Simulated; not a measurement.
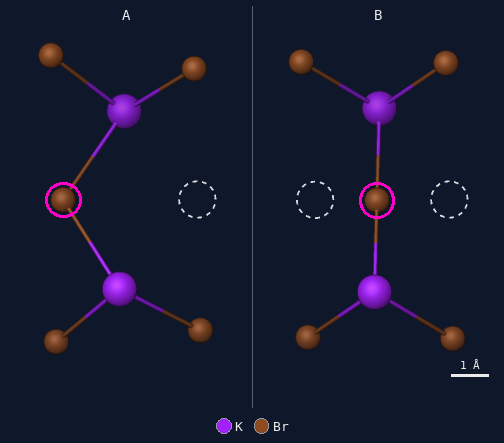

A vacancy jump of bromine in KBr (Pm-3m phase), in a cell of charge +1 (on a uniform background) with 23 atoms, whose images lie 9.6 Å apart. One frame is the relaxed vacancy; in the other the neighbouring Br atom (ringed) was set half-way along its jump of 3.93 Å and all atoms were relaxed in the symmetry of that start. Dashed circles mark empty sites. A ball-and-stick model of the slice 3.8 Å thick through the jump, out to 4.8 Å from its middle, seen across the jump.

Computed with DFT PBEsol, scalar-relativistic, plane waves, PAW. (plane-wave cutoff 420 eV; k-point mesh 4 × 4 × 2; occupations gaussian; smearing width 0.05 eV; no spin polarisation; atoms relaxed in a fixed cell; force threshold 0.02 eV/Å).

**What does the half-way point cost?**

Frame B is the half-way start after relaxation. It lies 0.36 eV above the relaxed vacancy. The atom stays half-way, on the straight line. The symmetry of the start was kept and can hold it there, so for a path with one hump at the middle this is the barrier or an upper bound to it. There it has 4 K as nearest neighbours, the closest at 3.04 Å. The gap on the mesh is 3.82 eV with the relaxed vacancy and 3.79 eV half-way.

Limits of the set-up: the cell is charged, on a uniform background, and energies carry no finite-size correction.

Timing: of two of the runs behind this (PBEsol relaxation; inputs of 23 atoms), the shorter took 81 s of wall time and the longer 88 s, on 4 threads of Arm Neoverse V2. Launch command: `dft run input.yaml --threads 4 --pin off --max-ram 9216MiB --backend cpu --events-out ev --progress --plain --runs-dir out`. The hosts were shared, and the program was a development build.
